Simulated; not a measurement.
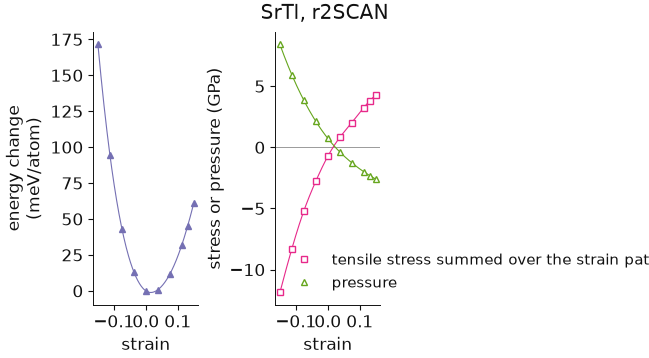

Plotted: energy change, tensile stress summed over the strain pattern and pressure against strain for SrTl, space group Pm-3m (No. 221).

Structure:
```
CELL_PARAMETERS angstrom
4.03200 0.00000 0.00000
0.00000 4.03200 0.00000
0.00000 0.00000 4.03200
ATOMIC_POSITIONS crystal
Sr 0.00000 0.00000 0.00000
Tl 0.50000 0.50000 0.50000
```

Calculation: homogeneous strain of a crystal along one Voigt pattern with engineering shear, fractional coordinates fixed, by plane-wave density functional theory with PAW datasets, free energies less that of the undisturbed cell, pressure positive in compression; scalar-relativistic. Level: r2SCAN, no spin polarisation.

wave cutoff 500 eV; k mesh 12×12×12; occupations Gaussian; smearing width 0.15 eV; k shift (0, 0, 0) (mesh steps); start as given; strain pattern (0, 1, 0, 0, 0, 0) (xx yy zz yz xz xy with engineering shear).

Tabulate the plotted points.

```
 strain  energy change (meV/atom)  tensile stress summed over the strain pattern (GPa)  pressure (GPa)
-0.1500                       171                                                -11.9             8.4
-0.1125                        95                                                 -8.3             5.9
-0.0750                        43                                                 -5.2             3.8
-0.0375                        13                                                 -2.8             2.1
 0.0000                         0                                                 -0.7             0.7
 0.0375                         1                                                  0.8            -0.4
 0.0750                        12                                                  2.0            -1.3
 0.1125                        32                                                  3.2            -2.0
 0.1312                        45                                                  3.8            -2.3
 0.1500                        61                                                  4.3            -2.6
```

Caveats: reference crystal is not relaxed.

Time and hardware: 10 of the runs behind this (r2SCAN single point; inputs of 2 atoms) took 16 to 45 s of wall time each (median 31 s), on one thread of Arm Neoverse V1. Launch command: `dft run input.yaml --threads 1 --pin off --max-ram 2560MiB --backend cpu --events-out ev --progress --plain --runs-dir out`. The hosts were shared with other jobs. The program was a development build.
